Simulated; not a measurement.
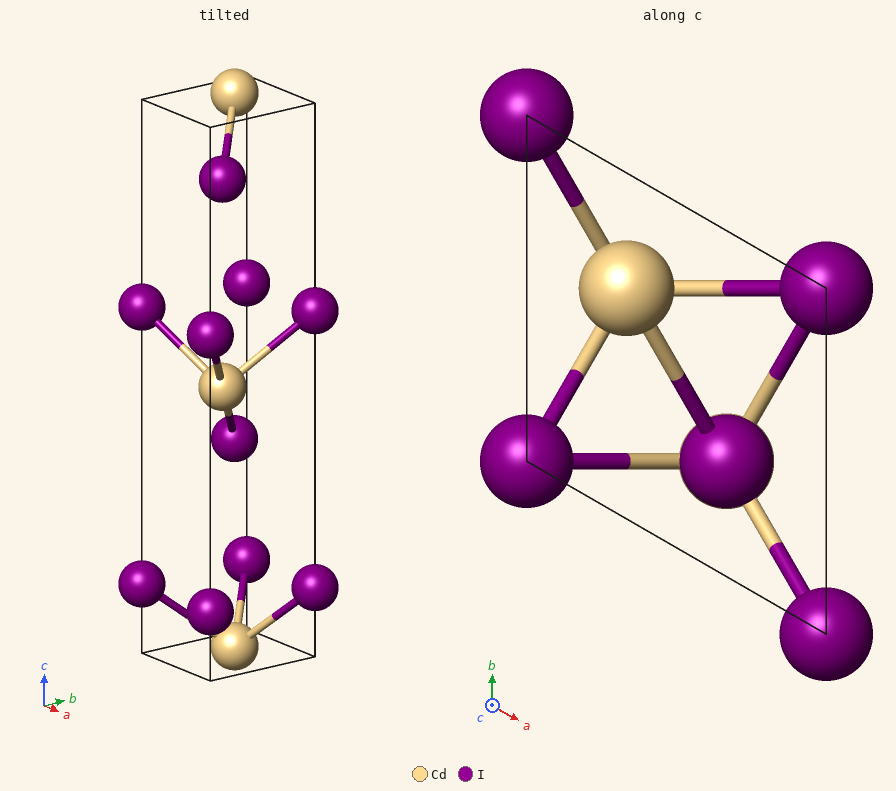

Drawn in the ball-and-stick manner and seen slightly off an axis and along the c axis. Lines trace the edges of the conventional unit cell. Cell: a = 4.30 Å, b = 4.30 Å, c = 13.86 Å, α = 90.00°, β = 90.00°, γ = 120.00°.

The structure is a structure as deposited in the Crystallography Open Database, scaled to 104.3 % of the listed volume; no relaxation was done. It went into a calculation with the program.

### Caption:

The stoichiometry is CdI$_{2}$. The structure has P6_3mc (No. 186) symmetry and a primitive hexagonal lattice. With Z = 2, the cell contains 2 Cd, 4 I. Around each Cd lie six I in an octahedral arrangement at about 3.0 Å. Each I atom has three Cd in a trigonal pyramidal arrangement at about 3.0 Å around it. The bonds build CdI2 layers parallel to (001).

Calculation details: DFT, PAW plane waves, PBE; a kinetic-energy cutoff of 420 eV, a 7×7×2 sampling of the Brillouin zone, Fermi-Dirac smearing of 0.034 eV, no spin polarisation.

### Metal or not?

A semiconductor at this level, with a gap of 2.29 eV on the k-mesh.

### What are the atomic charges by Bader's partition?

Cd +0.80 e; I -0.40 e.

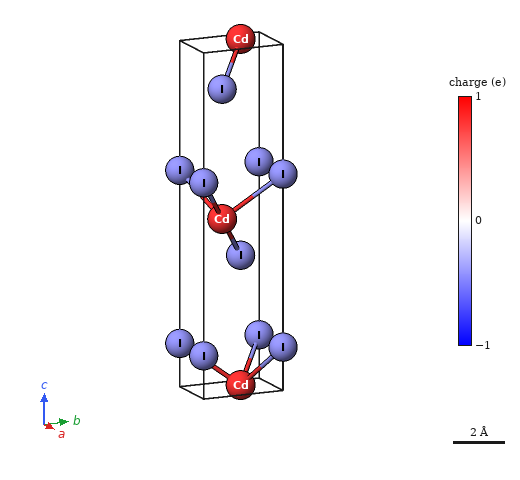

The atoms coloured by those charges. The run's cell of 6 atoms is drawn.

### Is this the optimised geometry for these settings?

No. The largest force is 0.10 eV/Å, on I. The pressure is 0.5 GPa, so the cell would expand.

Cost: the run behind this (6 atoms in its input) took 2.1 min on one thread (processor not recorded). The program was a development build.
